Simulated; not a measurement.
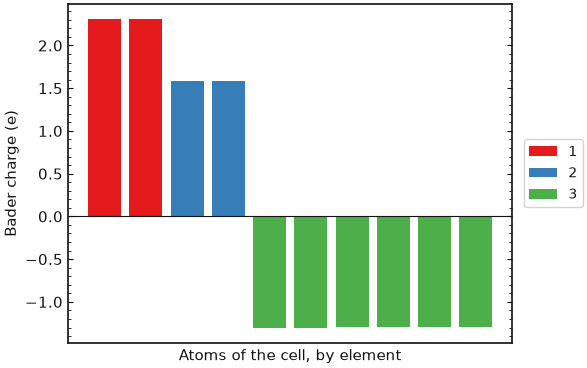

Bader charges of the atoms (positive: electrons lost).

System: BaTiO₃, space group Amm2 (No. 38), 10 atoms in the cell, a database entry, rescaled; a = 8.08 Å, b = 4.08 Å, c = 4.08 Å, α = 89.80°, β = 90.00°, γ = 90.00°.

Level of theory: DFT with r2SCAN, PAW plane waves, spin-polarised, 3×5×5 k mesh, 500 eV cutoff.

### Which number is which element?

1 is Ti; 2 is Ba; 3 is O. The Bader charges are Ti +2.31 e, Ba +1.59 e and O −1.30 e.

The atoms aren't at rest in this cell (largest force 0.5 eV/Å), so the relaxed material can differ. The run started without moments. The cell is at −8 GPa in this functional.

Cost: the run behind this (10 atoms in its input) took 45 s of wall time on 2 threads (processor not recorded). The program was a development build.
